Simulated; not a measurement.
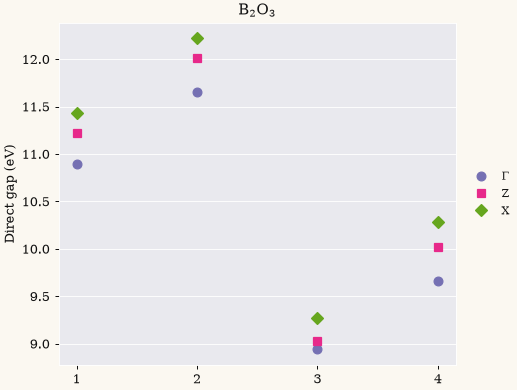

Direct gap at each named k point, by several methods on one cell of B₂O₃, space group Cmc2_1 (No. 36), 10 atoms in the primitive cell, relaxed with r2SCAN; a = 4.54 Å, b = 4.54 Å, c = 4.13 Å, α = 90.00°, β = 90.00°, γ = 61.19°. All runs are without spin-orbit coupling and carry no moments. In reduced coordinates of the cell that was run, Z is (0, 0, −0.5) and X is (0.337, −0.337, 0). The cell is at 6 GPa in PBE. The smallest gap is indirect or lies off these points.

> Which column is which method? They are r2SCAN, PBE0, HSE06 and PBE.

1 is HSE06; 2 is PBE0; 3 is PBE; 4 is r2SCAN.

| method | program | Γ (eV) | Z (eV) | X (eV) |
| --- | --- | --- | --- | --- |
| PBE | unnamed code | 8.94 | 9.03 | 9.27 |
| r2SCAN | unnamed code | 9.66 | 10.02 | 10.28 |
| HSE06 | unnamed code | 10.89 | 11.22 | 11.43 |
| PBE0 | unnamed code | 11.65 | 12.01 | 12.22 |

> Does HSE06 open these direct gaps by one amount over PBE?

The shifts are +1.95 eV at Γ, +2.19 eV at Z and +2.16 eV at X, and at points that aren't plotted +2.20 eV (S), +2.21 eV (R), +2.19 eV (Y), +2.20 eV (T) and +2.18 eV (A): over the named points that both runs hold, a spread of 0.26 eV on a mean of 2.16 eV, so one shift describes them only roughly.

Settings. PBE: built-in PAW set, 6×6×6 k mesh, 420 eV cutoff, Fermi-Dirac smearing of 0.02 eV. r2SCAN: built-in PAW set, 6×6×6 k mesh, 500 eV cutoff, fixed occupations. HSE06: built-in PAW set, 6×6×6 k mesh, 420 eV cutoff, fixed occupations. PBE0: built-in PAW set, 6×6×6 k mesh, 420 eV cutoff, fixed occupations.

These are four of the 6 methods that were run on this cell. The usual form of B2O3 is a glass or trigonal α-B2O3. r2SCAN, HSE06 and PBE0: the PAW data sets were made with another functional. LDA, GGA and most meta-GGA functionals understate gaps. Over all k points computed the smallest gap is 8.65 eV in PBE, 9.36 eV in r2SCAN, 10.63 eV in HSE06 and 11.40 eV in PBE0, from the valence top at a point off the named ones to the conduction bottom at Γ. In reduced coordinates of the cell that was run, S is (0, −0.5, 0), R is (0, −0.5, −0.5), Y is (−0.5, −0.5, 0), T is (−0.5, −0.5, −0.5) and A is (0.337, −0.337, −0.5).

Wall times with 10 atoms in the input: PBE band structure, 8.6 s; r2SCAN single point, 8.6 s; HSE06 single point, 4.3 min; PBE0 single point, 4.6 min. They ran on 4 threads of Intel Xeon at 2.7 GHz. Launch command: `dft run input.yaml --threads 4 --pin off --max-ram 7372MiB --backend cpu --events-out ev --progress --plain --runs-dir out`. The times give a sense of scale, and aren't a controlled comparison. The hosts were shared, so the times are rough. The program was a development build.
